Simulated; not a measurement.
## InGaAs₂: single-point calculation (part 1 of 2)

The run: single-point calculation of InGaAs₂ (slab, 12 atoms in the cell). Method and program: DFT PBEsol, scalar-relativistic, plane waves, PAW, no spin polarisation.

The structure derives from a Materials Project entry. It belongs to a series of runs on one base structure; here: (1 0 0) slab cut from the bulk. Figures and captions count atoms from 1; the log counts them from 0 in places.

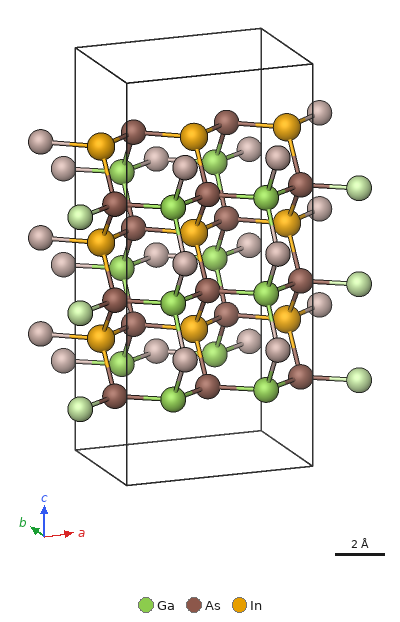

Figure 1. The input geometry (ball-and-stick view of the 2 × 1 repeat of the cell, with the vacuum cut short, seen slightly off an axis; neighbours outside the cell are drawn fainter).

### Results in brief

| quantity | value |
| --- | --- |
| outcome | converged |
| electrons treated | 168 |
| free energy | −56683.6757 eV |
| vacuum level above the Fermi level, top face | 4.35 eV |
| vacuum level above the Fermi level, bottom face | 4.66 eV |
| Fermi energy | 1.559 eV |
| gap on the k-point mesh | 0.24 eV |
| work function (upper face) | 4.35 eV |
| largest force (length of the vector) | 1.675 eV/Å |
| hardware | 1 thread of Arm Neoverse V2, 24 GiB of memory available, shared host |
| wall time | 2.9 min |
| peak memory | 1.3 GiB |

### Notes

Warnings of the run: the exchange-correlation potential is rough where the density is thin.

### Input file
```yaml
crystal:
  lattice:
    - [4.1441162567, 0.0, 0.0]
    - [0.0, 5.9039978377, 0.0]
    - [0.0, 0.0, 25.3602906417]
  atoms:
    - { symbol: Ga, position: [0.5, 0.0, 0.2957379356] }
    - { symbol: As, position: [0.0, 0.2302902932, 0.2957379356] }
    - { symbol: In, position: [0.0, 0.5, 0.3774427613] }
    - { symbol: As, position: [0.5, 0.7697097068, 0.3774427613] }
    - { symbol: Ga, position: [0.5, 0.0, 0.4591475871] }
    - { symbol: As, position: [0.0, 0.2302902932, 0.4591475871] }
    - { symbol: In, position: [0.0, 0.5, 0.5408524129] }
    - { symbol: As, position: [0.5, 0.7697097068, 0.5408524129] }
    - { symbol: Ga, position: [0.5, 0.0, 0.6225572387] }
    - { symbol: As, position: [0.0, 0.2302902932, 0.6225572387] }
    - { symbol: In, position: [0.0, 0.5, 0.7042620644] }
    - { symbol: As, position: [0.5, 0.7697097068, 0.7042620644] }
basis:
  ecutwfc: 420
kpoints:
  mp_grid: { grid: [8, 6, 1] }
hamiltonian:
  xc: pbesol
scf:
  occupations: { method: gaussian, width: 0.1 }
output:
  forces: true
  stress: true
  eigenvalues: true
  write_density: true
  write_potential: true
  elf: true
  volumetric_format: npy
efield:
  axis: 3
  dipole_correction: true
  ramp_width: 0.04
```

Run as:
```bash
dft run input.yaml --threads 1 --pin off --max-ram 2560MiB --backend cpu --events-out ev --progress --plain --runs-dir out
```

### Output
```
Engine: dft, aarch64-unknown-linux-gnu
Pseudopotentials: kind: paw
Pseudopotential: Ga, paw, valence charge 13, recommended cutoff 420 eV (normal), Ga.paw
Pseudopotential: As, paw, valence charge 15, recommended cutoff 420 eV (normal), As.paw
Pseudopotential: In, paw, valence charge 13, recommended cutoff 420 eV (normal), In.paw
Functional definition: PBEsol
  exchange = pbesol_x
  correlation = pbesol_c
Crystal: 12 atoms, lattice volume = 620.487 Å³
Basis set: ecut = 420 eV, 12063 PW (Γ), exchange–correlation on 60×80×360 points (8 copies of the dense FFT grid, shifted against one another)
Bands: 101, of which v1, the nominal top of the filled ones, is band 84 counted from 1 (83 counted from 0)
Symmetry: 2 space group operations
Space group: Pm (ITA 6), of the structure as read, at distance tolerance 8.5e-5 Å
k-points: 20 of 48 (time reversal used)
Non-local potential: Ga, projectors of the file, l = 0: 2, l = 1: 2, l = 2: 3, l = 3: 1
Non-local potential: As, projectors of the file, l = 0: 2, l = 1: 2, l = 2: 3, l = 3: 1
Non-local potential: In, projectors of the file, l = 0: 2, l = 1: 2, l = 2: 2, l = 3: 2
PAW form: soft (Blöchl's): semilocal exchange-correlation on the pseudo side does not see the compensation charge
PAW frozen core: Ga, regenerated for the run's functional, and the local potential with it (the file was generated under x = pbe(κ = 0.804, μ = 0.2195149727645171), c = pbe(β = 0.06672455060314922))
PAW frozen core: As, regenerated for the run's functional, and the local potential with it (the file was generated under x = pbe(κ = 0.804, μ = 0.2195149727645171), c = pbe(β = 0.06672455060314922))
PAW frozen core: In, regenerated for the run's functional, and the local potential with it (the file was generated under x = pbe(κ = 0.804, μ = 0.2195149727645171), c = pbe(β = 0.06672455060314922))
PAW one-centre angular grid: Ga, 590 points (default); XC on 64 Gauss nodes
PAW one-centre angular grid: As, 590 points (default); XC on 64 Gauss nodes
PAW one-centre angular grid: In, 590 points (default); XC on 64 Gauss nodes
Initial density: superposition of atomic densities (neutral atoms: chi_scale 0, normalization atom), corrected by the library's trained network
Initial wavefunctions: pseudopotential atomic-orbital guess
Functional: x = pbesol(κ = 0.804, μ = 0.12345679012345678), c = pbesol(β = 0.046)
SCF iter   1: F=—  HF=-56683.702470 eV  |F-HF|=—  |Δ(HF+E_count)|=         —  Δρ=2.74e-3  dr2=1.25e-1  ethr=1.77e-3  p=0.062 e·Å  D=1.82e-2 V/Å  ΔV_dip=-0.46 eV  dr2_dipole=3.53e-2  V_vac-E_F(+/−)=4.30/4.76 eV  ⟨swp⟩=6.5  Hψ=7909  notcnv=0  defer=29
efield: sawtooth ramp at fractional position 0.9800 (placed from the atoms, in the widest stretch of the axis that holds none; the zero of the levels goes with the place), width 0.0400; the density the first Hamiltonian is built on has a dipole p = 0.062 e·Å; the dipole correction subtracts the counter field D = 1.82e-2 V/Å, which shifts the + side's vacuum level by -0.46 eV against the − side's; the planar-averaged density in the ramp window peaks in size at 1.1e-5 e/Å³
preconditioner: auto → Resta (q_TF=auto, 2.194 Å⁻¹)  ε∞=2.3  [insulator: Δε(μ)=0.254 eV  Ē_g=13.653 eV  σ=0.100 eV  W_gap=0.93  n_scr=118 (ndim 8)  ℏωp=15.5 eV  f_vac=0.485  D(μ)=0.13/eV (n_scr^D=0)  ε∞_Penn≈2.3  vacuum switching on, ρ_ref=1.4e-2 e/Å³]
SCF iter   2: F=—  HF=-56683.745561 eV  |F-HF|=—  |Δ(HF+E_count)|=   4.31e-2  Δρ=2.61e-3  dr2=1.35e0  ethr=7.46e-5  p=-0.052 e·Å  D=-1.50e-2 V/Å  ΔV_dip=0.38 eV  dr2_dipole=1.09e0  V_vac-E_F(+/−)=4.75/4.37 eV  ⟨swp⟩=2.4  Hψ=2972  notcnv=0  defer=158
preconditioner: auto → LDOS  [insulator: Δε(μ)=0.112 eV  Ē_g=13.681 eV  σ=0.100 eV  W_gap=0.57  n_scr=118 (ndim 8)  ℏωp=15.5 eV  f_vac=0.484  D(μ)=1.62/eV (n_scr^D=4)  ε∞_Penn≈2.3  β→1.0]
SCF iter   3: F=—  HF=-56683.692357 eV  |F-HF|=—  |Δ(HF+E_count)|=   5.32e-2  Δρ=1.73e-3  dr2=1.07e-1  ethr=7.46e-5  p=0.069 e·Å  D=2.01e-2 V/Å  ΔV_dip=-0.51 eV  dr2_dipole=6.60e-2  V_vac-E_F(+/−)=4.24/4.75 eV  ⟨swp⟩=2.0  Hψ=2777  notcnv=0  defer=158
SCF iter   4: F=—  HF=-56683.676294 eV  |F-HF|=—  |Δ(HF+E_count)|=   1.61e-2  Δρ=5.27e-4  dr2=8.20e-3  ethr=6.36e-5  p=0.047 e·Å  D=1.37e-2 V/Å  ΔV_dip=-0.35 eV  dr2_dipole=4.69e-3  V_vac-E_F(+/−)=4.34/4.68 eV  ⟨swp⟩=1.1  Hψ=2332  notcnv=0  defer=166
SCF iter   5: F=—  HF=-56683.675717 eV  |F-HF|=—  |Δ(HF+E_count)|=   5.77e-4  Δρ=1.35e-4  dr2=5.83e-4  ethr=4.88e-6  p=0.043 e·Å  D=1.26e-2 V/Å  ΔV_dip=-0.32 eV  dr2_dipole=2.95e-4  V_vac-E_F(+/−)=4.35/4.67 eV  ⟨swp⟩=2.0  Hψ=2192  notcnv=0  defer=166
SCF iter   6: F=—  HF=-56683.675683 eV  |F-HF|=—  |Δ(HF+E_count)|=   3.40e-5  Δρ=4.24e-5  dr2=4.36e-5  ethr=3.47e-7  p=0.041 e·Å  D=1.21e-2 V/Å  ΔV_dip=-0.31 eV  dr2_dipole=2.00e-6  V_vac-E_F(+/−)=4.35/4.66 eV  ⟨swp⟩=2.0  Hψ=2927  notcnv=0  defer=166
SCF iter   7: F=—  HF=-56683.675708 eV  |F-HF|=—  |Δ(HF+E_count)|=   2.55e-5  Δρ=1.76e-5  dr2=2.34e-6  ethr=2.59e-8  p=0.041 e·Å  D=1.21e-2 V/Å  ΔV_dip=-0.31 eV  dr2_dipole=5.80e-10  V_vac-E_F(+/−)=4.35/4.66 eV  ⟨swp⟩=2.0  Hψ=2927  notcnv=0  defer=166
SCF iter   8: F=—  HF=-56683.675710 eV  |F-HF|=—  |Δ(HF+E_count)|=   2.14e-6  Δρ=5.94e-6  dr2=4.14e-7  ethr=1.39e-9  p=0.041 e·Å  D=1.21e-2 V/Å  ΔV_dip=-0.31 eV  dr2_dipole=2.64e-9  V_vac-E_F(+/−)=4.35/4.66 eV  ⟨swp⟩=2.0  Hψ=2971  notcnv=0  defer=166
SCF iter   9: F=-56683.675711 eV  HF=-56683.675710 eV  |F-HF|=3.05e-8  |Δ(HF+E_count)|=   2.35e-7  Δρ=1.95e-6  dr2=3.86e-8  ethr=5.95e-11  p=0.041 e·Å  D=1.21e-2 V/Å  ΔV_dip=-0.31 eV  dr2_dipole=9.57e-10  V_vac-E_F(+/−)=4.35/4.66 eV  ⟨swp⟩=17.9  Hψ=16809  notcnv=0
SCF 1 converged in 9 iterations: F = -56683.675711 eV  dr2 = 3.86e-8
  greatest PAW one-centre occupation: 0.999 electrons in one spin orbital (limit 2), on the As atom at site 11 (counted from 0), in its partial waves of l = 2
WARN: The output density's exchange-correlation potential varies sharply where the density is thin. Do not read a vacuum level from v_tot or v_xc, or from such a field of the output density. On a cell that repeats whose density bears no net charge and no dipole along the vacuum's axis use v_es (v_loc + v_h of the components); under efield.dipole_correction with no amplitude use v_es + v_field, which holds any external_charges[].barrier, or the levels of the report's work_function block, which leave it out; under a non-zero efield.amplitude the vacuum is tilted and has no level; on a cell that repeats and bears such a dipole with no correction it is tilted too, and efield.dipole_correction with no amplitude gives each side of its ramp a level where efield: is served; in a cell that repeats whose density bears a net charge (total_charge, or a fill off its count) it is curved and has none; of a slab under crystal.periodic whose density bears no net charge use v_es, which has a level on each side, short of where the two are joined; of another it falls or rises all the way out and has none; of a slab beside external_charges read slab_vacuum_level instead, which it has where they leave it neutral. The grid or the basis barely resolves most such structure, and the values can differ between equally converged runs; as a rule a tighter scf.convergence.dr2_threshold does not remove it. Where the density itself ripples (under the LDA too) a higher basis.ecutwfc lessens it. The files hold the spikes' plane waves up to the density's cutoff. Files: v_tot_of_output_density and the like, and their columns of v_z.tsv (output.write_potential); v_xc_of_output_density and the like, and their columns of v_comp_z.tsv (output.write_potential_components). Measured: with its Gaussian average of σ = 0.25 Å subtracted twice, the exchange-correlation potential is over 0.1 eV at 17 of the grid points where the equally averaged density (valence and model cores) is under 1e-3 e/Å³, and 0.184 eV at the most among them, at an averaged density of 1.5e-8 e/Å³. The input density's (outcome.potential() and, of a run that writes arrays, v_tot and v_xc) is over 0.1 eV, so measured, at 8 points of its own thin density, 0.121 eV at the most. See output.write_potential in the manual, Limitations
SCF converged after 9 iterations
Free energy (F): -56683.675711 eV
Harris-Foulkes:  -56683.675710 eV  (|F-HF|=3.05e-8)
Internal energy: -56683.674887 eV  (E = F + TS)
E sigma→0 (E₀):  -56683.675299 eV
Entropy (-TS):   -0.000823 eV (-0.069 meV/atom)
Fermi energy:    1.559052 eV
Dipole field:    D = 0.012111 V/Å  (p = 0.041528 e·Å, saw-weighted, corrected)
Work function:   Φ+ = 4.3534 eV   Φ− = 4.6605 eV
Levels:          The Fermi level and band energies are counted from a zero that moves with the ramp; work functions are not
--- Per-component energies (eV) ---
  E_band       = -2966.122104
  E_kinetic    = 1691.792922
  E_local      = -138812.900801  (includes V_loc(G=0)·N_el)
  E_nonlocal   = -1628.629263
  E_hartree    = 68739.948804
  E_xc         = -1313.851683
  E_vxc        = -943.518350  (∫ρ·V_xc dr)
  E_paw        = -28856.727669  (= ΣΔE_a)
  E_vpaw       = -752.723889  (= ΣTr[D̂ρ^β])
  E_aug_tail   = -0.000241  (compensation charges beyond the density's cutoff)
  E_efield     = 0.000251  (sawtooth field / dipole correction)
  E_vefield    = 0.000503  (∫n·V_field dr)
  E_ewald      = 43487.597580
  E_core_change = 9.095213  (= ΣΔE_core)
  E_smearing   = -0.000823  (= −TS)
  E_closure    = -0.000000  (closes the sum)
  Σ components = -56683.675711   (vs F -56683.675711, Δ=0.00e0)
```
